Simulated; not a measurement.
# Calculations on Al$_{16}$As$_{16}$H

Part 1: Relaxation

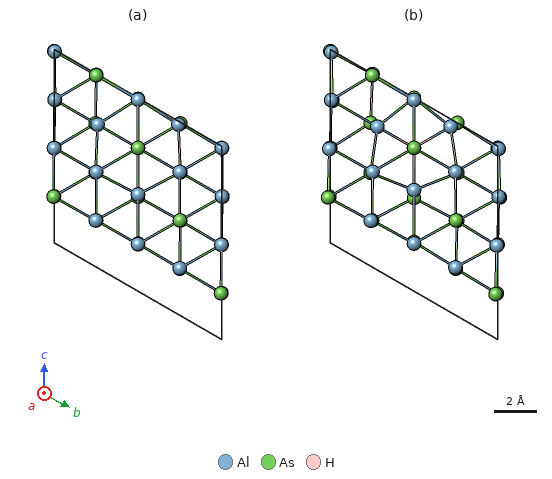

The structure of a defect cell of composition Al$_{16}$As$_{16}$H (cell charge +1) before (left) and after (right) a relaxation, at one scale.

The picture is a ball-and-stick view of the cell of the calculation (origin shifted), seen along the a axis.

Case: H interstitial, charge +1, atoms relaxed at the host's cell.

Level of theory: DFT PBE, scalar-relativistic, plane waves, PAW.

The input:
```yaml
crystal:
  lattice:
    - [5.727912321, 5.727912321, 5.727912321]
    - [-5.727912321, 5.727912321, -5.727912321]
    - [-5.727912321, -5.727912321, 5.727912321]
  atoms:
    - { symbol: Al, position: [0.5024884313, 0.7507540663, 0.7507540663] }
    - { symbol: Al, position: [0.4992459337, 0.501734365, 0.0] }
    - { symbol: Al, position: [0.748265635, 0.498265635, 0.7475115687] }
    - { symbol: Al, position: [0.4912462567, 0.2412462567, 0.2412462567] }
    - { symbol: Al, position: [0.751734365, 0.2492459337, 0.0] }
    - { symbol: Al, position: [0.0007540663, 0.2524884313, 0.7507540663] }
    - { symbol: Al, position: [0.4992459337, 0.0, 0.501734365] }
    - { symbol: Al, position: [0.751734365, 0.0, 0.2492459337] }
    - { symbol: Al, position: [0.0087537433, 0.0, 0.0] }
    - { symbol: Al, position: [0.25, 0.0, 0.7587537433] }
    - { symbol: Al, position: [0.748265635, 0.7475115687, 0.498265635] }
    - { symbol: Al, position: [0.0007540663, 0.7507540663, 0.2524884313] }
    - { symbol: Al, position: [0.25, 0.7587537433, 0.0] }
    - { symbol: Al, position: [-0.0024884313, 0.498265635, 0.498265635] }
    - { symbol: Al, position: [0.25, 0.501734365, 0.2492459337] }
    - { symbol: Al, position: [0.25, 0.2492459337, 0.501734365] }
    - { symbol: As, position: [0.7544658993, 0.0, 0.0] }
    - { symbol: As, position: [0.75, 0.75, 0.25] }
    - { symbol: As, position: [-0.0032352168, 0.7467647832, 0.0] }
    - { symbol: As, position: [0.7455341007, 0.4955341007, 0.4955341007] }
    - { symbol: As, position: [0.0, 0.5, 0.25] }
    - { symbol: As, position: [0.25, 0.5044658993, 0.0] }
    - { symbol: As, position: [0.75, 0.25, 0.75] }
    - { symbol: As, position: [0.0, 0.25, 0.5] }
    - { symbol: As, position: [0.25, 0.2532352168, 0.2532352168] }
    - { symbol: As, position: [0.5032352168, 0.2532352168, 0.0] }
    - { symbol: As, position: [-0.0032352168, 0.0, 0.7467647832] }
    - { symbol: As, position: [0.25, 0.0, 0.5044658993] }
    - { symbol: As, position: [0.5032352168, 0.0, 0.2532352168] }
    - { symbol: As, position: [0.25, 0.7467647832, 0.7467647832] }
    - { symbol: As, position: [0.5, 0.75, 0.5] }
    - { symbol: As, position: [0.5, 0.5, 0.75] }
    - { symbol: H, position: [0.25, 0.0, 0.0] }
  host:
    lattice:
      - [0.0, 2.8639561605, 2.8639561605]
      - [2.8639561605, 0.0, 2.8639561605]
      - [2.8639561605, 2.8639561605, 0.0]
    atoms:
      - { symbol: Al, position: [0.0, 0.0, 0.0] }
      - { symbol: As, position: [0.75, 0.75, 0.75] }
total_charge: 1
basis:
  ecutwfc: 420
  xc_grid: 2
kpoints:
  mp_grid: { grid: [2, 2, 2], shift: [0.0, 0.0, 0.0] }
hamiltonian:
  xc: pbe
scf:
  occupations: { method: gaussian, width: 0.01 }
output:
  forces: true
  stress: false
  eigenvalues: true
  charged_corrections:
    defect_position: [0.25, 0.0, 0.0]
    epsilon: [[11.5641, 0.0, 0.0], [0.0, 11.5641, 0.0], [0.0, 0.0, 11.5641]]
  write_density: true
  write_potential: true
  elf: true
  volumetric_format: npy
relax:
  adjacent_minimum: "off"
  f_tol: 0.025
  max_steps: 45
```

Run as
```bash
dft run input.yaml --threads 4 --pin off --max-ram 8192MiB --backend cpu --events-out ev --progress --plain --runs-dir out
```

Question: Describe what moved and what it gained.

Answer: The largest moves, 0.22 Å, are those of Al4, Al9, Al10 and Al13. Al13 goes along +b. Largest moves by element: Al 0.22 Å, As 0.09 Å. H stays in place. The cell stays as it was. Among the contacts that change: Al10–H33 2.393 → 2.169 Å, Al10–As28 2.523 → 2.660 Å, Al10–As26 2.475 → 2.466 Å. Bond angles that change, for instance: Al4–As29–Al13 104.3° → 91.8°, As19–Al13–As22 106.9° → 100.6°, As19–Al13–As29 111.9° → 116.7°. Over 7 accepted moves (9 points after the start) the energy falls by 66.8 meV per cell of the calculation. Largest force component: 0.026 eV/Å at the start, 0.0057 eV/Å at the end. The line search rejected the trial steps at points 5, 8 of the run, counted from 0. The forces were under the threshold at step 2 (counted from 0), but the run went on from there. Cost: 2.4 min on 4 threads of Intel(R) Xeon(R) Platinum 8259CL CPU @ 2.50GHz (Skylake/Cascade Lake) (shared host), peak memory 2.3 GiB.

Limits of the set-up: the cell is charged, on a uniform background, and energies carry no finite-size correction.

Part 2: Relaxation

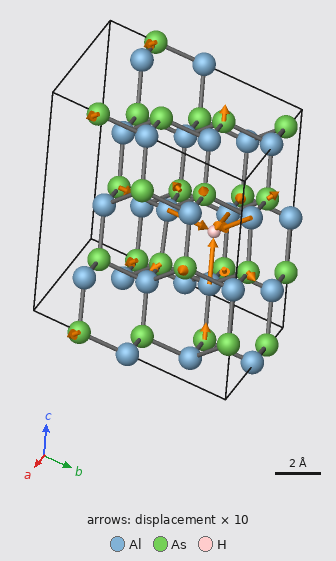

This is a relaxation of a defect cell of composition Al₁₆As₁₆H (cell charge +1). The starting structure is drawn; orange arrows show the displacements, 10 times their true length.

The picture is a ball-and-stick view of the cell of the calculation (origin shifted), seen slightly off an axis.

Level of theory: DFT PBE, scalar-relativistic, plane waves, PAW; settings changed.

Input
```yaml
crystal:
  lattice:
    - [5.727912321, 5.727912321, 5.727912321]
    - [-5.727912321, 5.727912321, -5.727912321]
    - [-5.727912321, -5.727912321, 5.727912321]
  atoms:
    - { symbol: Al, position: [0.5024884313, 0.7507540663, 0.7507540663] }
    - { symbol: Al, position: [0.4992459337, 0.501734365, 0.0] }
    - { symbol: Al, position: [0.748265635, 0.498265635, 0.7475115687] }
    - { symbol: Al, position: [0.4912462567, 0.2412462567, 0.2412462567] }
    - { symbol: Al, position: [0.751734365, 0.2492459337, 0.0] }
    - { symbol: Al, position: [0.0007540663, 0.2524884313, 0.7507540663] }
    - { symbol: Al, position: [0.4992459337, 0.0, 0.501734365] }
    - { symbol: Al, position: [0.751734365, 0.0, 0.2492459337] }
    - { symbol: Al, position: [0.0087537433, 0.0, 0.0] }
    - { symbol: Al, position: [0.25, 0.0, 0.7587537433] }
    - { symbol: Al, position: [0.748265635, 0.7475115687, 0.498265635] }
    - { symbol: Al, position: [0.0007540663, 0.7507540663, 0.2524884313] }
    - { symbol: Al, position: [0.25, 0.7587537433, 0.0] }
    - { symbol: Al, position: [-0.0024884313, 0.498265635, 0.498265635] }
    - { symbol: Al, position: [0.25, 0.501734365, 0.2492459337] }
    - { symbol: Al, position: [0.25, 0.2492459337, 0.501734365] }
    - { symbol: As, position: [0.7544658993, 0.0, 0.0] }
    - { symbol: As, position: [0.75, 0.75, 0.25] }
    - { symbol: As, position: [-0.0032352168, 0.7467647832, 0.0] }
    - { symbol: As, position: [0.7455341007, 0.4955341007, 0.4955341007] }
    - { symbol: As, position: [0.0, 0.5, 0.25] }
    - { symbol: As, position: [0.25, 0.5044658993, 0.0] }
    - { symbol: As, position: [0.75, 0.25, 0.75] }
    - { symbol: As, position: [0.0, 0.25, 0.5] }
    - { symbol: As, position: [0.25, 0.2532352168, 0.2532352168] }
    - { symbol: As, position: [0.5032352168, 0.2532352168, 0.0] }
    - { symbol: As, position: [-0.0032352168, 0.0, 0.7467647832] }
    - { symbol: As, position: [0.25, 0.0, 0.5044658993] }
    - { symbol: As, position: [0.5032352168, 0.0, 0.2532352168] }
    - { symbol: As, position: [0.25, 0.7467647832, 0.7467647832] }
    - { symbol: As, position: [0.5, 0.75, 0.5] }
    - { symbol: As, position: [0.5, 0.5, 0.75] }
    - { symbol: H, position: [0.25, 0.0, 0.0] }
  host:
    lattice:
      - [0.0, 2.8639561605, 2.8639561605]
      - [2.8639561605, 0.0, 2.8639561605]
      - [2.8639561605, 2.8639561605, 0.0]
    atoms:
      - { symbol: Al, position: [0.0, 0.0, 0.0] }
      - { symbol: As, position: [0.75, 0.75, 0.75] }
total_charge: 1
basis:
  ecutwfc: 420
  xc_grid: 2
kpoints:
  mp_grid: { grid: [2, 2, 2], shift: [0.0, 0.0, 0.0] }
hamiltonian:
  xc: pbe
scf:
  occupations: { method: gaussian, width: 0.01 }
  algorithm: density_mixing
  mixing: { preconditioner: ldos }
output:
  forces: true
  eigenvalues: true
relax:
  adjacent_minimum: "off"
  f_tol: 0.025
  max_steps: 45
```

Launched with:
```bash
dft run input.yaml --threads 4 --pin off --max-ram 8192MiB --backend cpu --events-out ev --progress --plain --runs-dir out
```

Question: Atoms of which element are displaced furthest, and by how much?

Answer: Aluminium: up to 0.21 Å, against 0.08 Å for arsenic.

Question: Describe the change and its energy.

Answer: The largest moves, 0.21 Å, are those of Al4, Al9, Al10 and Al13. Al13 goes along +b. Largest moves by element: Al 0.21 Å, As 0.08 Å. H stays in place. The lattice vectors keep their values. Near-neighbour distances that change, for instance: Al10–H33 2.393 → 2.181 Å, Al10–As28 2.523 → 2.656 Å, Al10–As26 2.475 → 2.467 Å. Among the angles between lasting bonds that change: Al4–As29–Al13 104.3° → 92.4°, As19–Al13–As22 106.9° → 100.9°, As19–Al13–As29 111.9° → 116.5°. Over 8 accepted moves (10 points after the start) the energy falls by 66.3 meV per cell of the calculation. The largest force component goes from 0.026 to 0.014 eV/Å. The line search rejected the trial step at point 6 of the run, counted from 0. 1 step only repeated the SCF at the same geometry. The forces were under the threshold at step 2 (counted from 0), but the run went on from there.

Limits of the set-up: the cell is charged, on a uniform background, and energies carry no finite-size correction.

Part 3: Defect

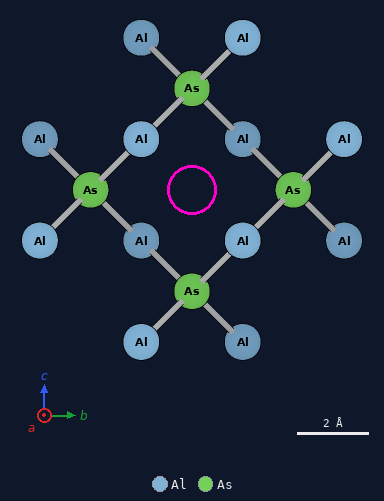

Perfect AlAs. A ball-and-stick model of the atoms within 6.0 Å of one point, in a slice 4.2 Å thick across the line of sight, seen along the a axis.

Method: DFT PBE, scalar-relativistic, plane waves, PAW. Settings: plane-wave cutoff 420 eV; k-point mesh 2 × 2 × 2; occupations gaussian; smearing width 0.01 eV; no spin polarisation. The cell is small and the k-mesh coarse, so the numbers are rough. A uniform background neutralises the charged cell. The axes drawn are those of the host's conventional cell.

An extra hydrogen atom is put between the host's atoms (an interstitial) at the ringed place, in charge state +1. The supercell has 32 sites, and the atoms are relaxed at the host's cell.

Predict the relaxed surroundings of the defect.

Answer. The H atom starts at a place that has, in the undisturbed host, about 4 Al at 2.48 Å, 6 As at 2.86 Å around it and ends with 4 Al at 2.17 Å. Of the host's atoms, an aluminium atom moves furthest from its site, by 0.31 Å.

The relaxed defect, seen from the same direction:

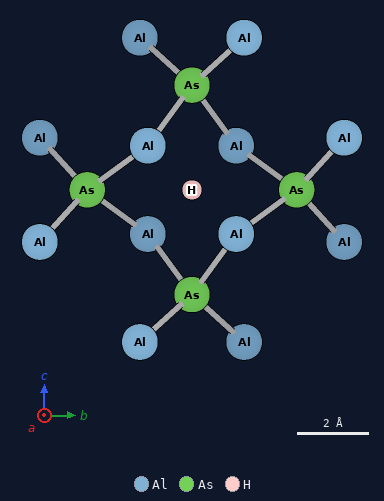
